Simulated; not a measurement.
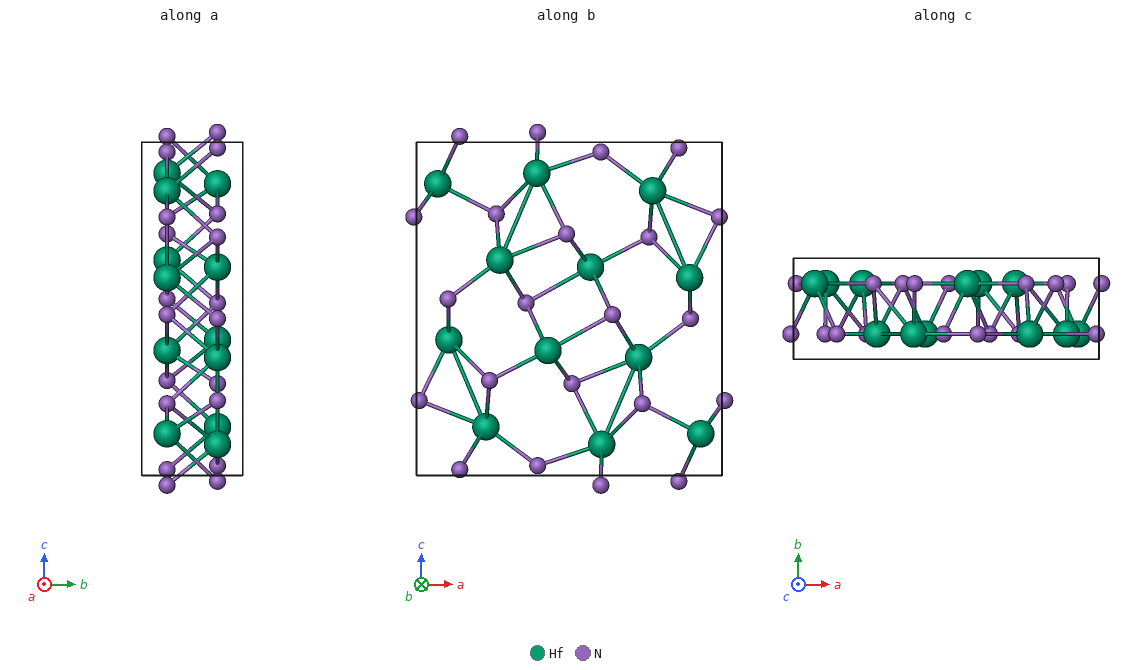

Drawn in the ball-and-stick manner and seen along the a axis, along the b axis and along the c axis. The wireframe shows the conventional unit cell.

Bonding distances used: Hf–Hf up to 3.22 Å, Hf–N up to 2.64 Å (cut-off distances).

**What ratio of elements does the structure have?**

Hf3N4. The cell holds 12 Hf, 16 N, counting shared atoms by their share.

**Give the crystal system and centring.**

Primitive orthorhombic.

Provenance: a structure listed in the Materials Project. Earlier steps of the study may have refined or changed the cell and positions. It went into a calculation with the program.

Timing: the run behind this (28 atoms in its input) took 44 s of wall time on one NVIDIA H100 GPU, with 4 threads of AMD EPYC 7R13 (Zen 3). The host was shared, and the program was a development build.
